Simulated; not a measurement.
SiO2

Input

```
crystal:
  lattice:
    - [-6.5188702457, 6.5188702457, 2.6243013889]
    - [6.5188702457, -6.5188702457, 2.6243013889]
    - [6.5188702457, 6.5188702457, -2.6243013889]
  atoms:
    - { symbol: Si, position: [0.2102024273, 0.3812780744, 0.5914805017] }
    - { symbol: Si, position: [0.3812780744, 0.7897975727, 0.1710756471] }
    - { symbol: Si, position: [0.6187219256, 0.2102024273, 0.8289243529] }
    - { symbol: Si, position: [0.7897975727, 0.3812780744, 0.1710756471] }
    - { symbol: Si, position: [0.2102024273, 0.6187219256, 0.8289243529] }
    - { symbol: Si, position: [0.7897975727, 0.6187219256, 0.4085194983] }
    - { symbol: Si, position: [0.3812780744, 0.2102024273, 0.5914805017] }
    - { symbol: Si, position: [0.6187219256, 0.7897975727, 0.4085194983] }
    - { symbol: O, position: [0.8928395301, 0.1071604699, 0.5] }
    - { symbol: O, position: [0.1071604699, 0.6071604699, 0.2143209398] }
    - { symbol: O, position: [0.3928395301, 0.8928395301, 0.7856790602] }
    - { symbol: O, position: [0.6071604699, 0.3928395301, 0.5] }
    - { symbol: O, position: [0.1071604699, 0.8928395301, 0.5] }
    - { symbol: O, position: [0.8928395301, 0.3928395301, 0.7856790602] }
    - { symbol: O, position: [0.6071604699, 0.1071604699, 0.2143209398] }
    - { symbol: O, position: [0.3928395301, 0.6071604699, 0.5] }
    - { symbol: O, position: [0.2430344312, 0.5, 0.7430344312] }
    - { symbol: O, position: [0.5, 0.7569655688, 0.2569655688] }
    - { symbol: O, position: [0.5, 0.2430344312, 0.7430344312] }
    - { symbol: O, position: [0.7569655688, 0.5, 0.2569655688] }
    - { symbol: O, position: [0.3132750588, 0.3132750588, 0.6265501176] }
    - { symbol: O, position: [0.3132750588, 0.6867249412, 0.0] }
    - { symbol: O, position: [0.6867249412, 0.3132750588, 0.0] }
    - { symbol: O, position: [0.6867249412, 0.6867249412, 0.3734498824] }
basis:
  ecutwfc: 500
kpoints:
  mp_grid: { grid: [6, 6, 6] }
  band_path:
    path:
      - [[0.0, 0.0, 0.0], [0.0, 0.0, 0.5], [-0.5, 0.5, 0.5], [0.0, 0.0, 0.0], [0.29051564, 0.29051564, -0.29051564]]
      - [[-0.29051564, 0.70948436, 0.29051564], [-0.5, 0.5, 0.5]]
      - [[0.0, 0.0, 0.5], [0.25, 0.25, 0.25], [0.0, 0.5, 0.0], [0.0, 0.0, 0.0]]
    npoints: 10
hamiltonian:
  xc: r2scan
scf:
  occupations: { method: gaussian, width: 0.02 }
  n_extra_bands: 60
output:
  forces: true
  stress: true
  eigenvalues: true
  populations: true
  dos: { projected: true, de: 0.02, nscf_kmesh: { grid: [9, 9, 9] } }
  bader: false
  write_density: true
  write_potential: true
  elf: true
  volumetric_format: npy
```

Run with:

```sh
dft run input.yaml --threads 4 --pin off --max-ram 10240MiB --backend cpu --events-out ev --progress --plain --runs-dir out
```

Below, planes, directions and counts refer to the conventional cell (a = 13.04 Å, b = 13.04 Å, c = 5.25 Å, α = 90.00°, β = 90.00°, γ = 90.00°).

Space group I4/mmm; a cell that goes back to a database of computed crystals (as listed there, or changed since), not necessarily the ambient phase.

Theory: DFT r2SCAN, scalar-relativistic, plane waves, PAW.

In a PAW calculation such maps are meaningful between the atoms, not at the nuclei.

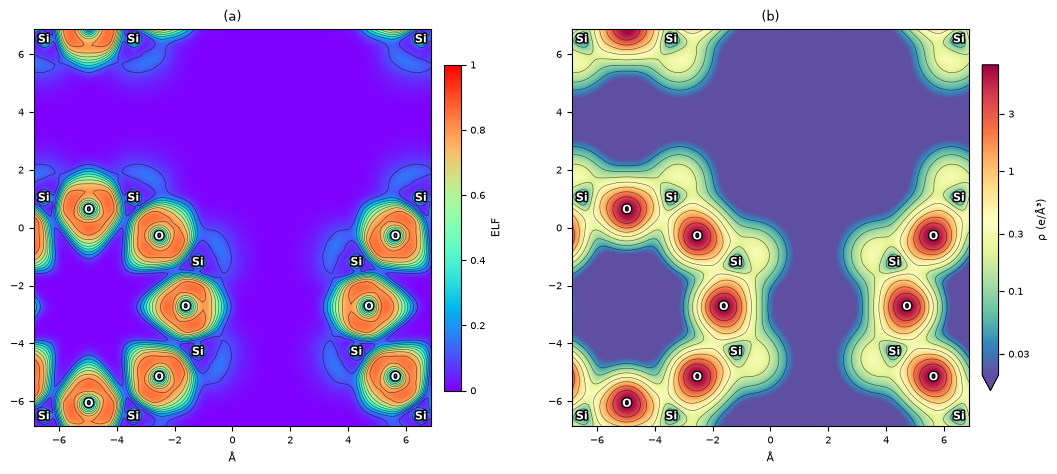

Figure 1. (a) ELF; (b) valence pseudo-density on the (001) plane of the conventional cell.

**What does the map show?**

- The section cuts through Si and O sites.
- Si–O (1.61 Å): ρ at the midpoint is about 1.3 e/Å³; the ELF peaks at about 0.85 between the atoms; a polar covalent bond.
- The density dies away to nearly zero in the voids.
- The ELF also peaks beside O, away from the bonds: lone-pair regions.

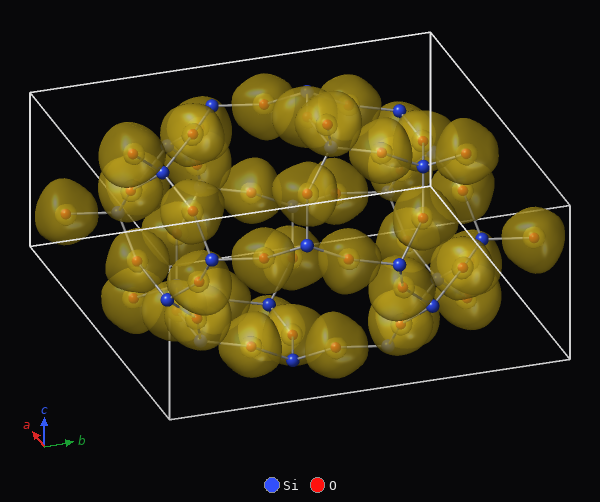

Figure 2. Isosurface of the electron localisation function at 0.65 (yellow), seen at an oblique angle. Only the valence region is drawn (cores and ρ < 0.01 e/Å³ removed). Sticks mark near contacts.

**Describe the localisation domains.**

The ELF exceeds this value in 32 regions on O in which the atom's valence shell and bonds are merged, counted in one cell of 48 atoms. Any copies at cell faces, edges or corners count once.

**Does the calculation make it a metal, or give it a gap?**

It is gapped, with a Kohn–Sham gap of 6.3 eV on the k-point mesh (the band edges may lie off the mesh, which would make the gap smaller).

Run time: the r2SCAN single point behind this (24 atoms in its input) took 80 s of wall time on 4 threads of AMD EPYC 9R45 (Zen 5), with a peak memory of 5 GiB. The host was shared with other jobs. The program was a development build.
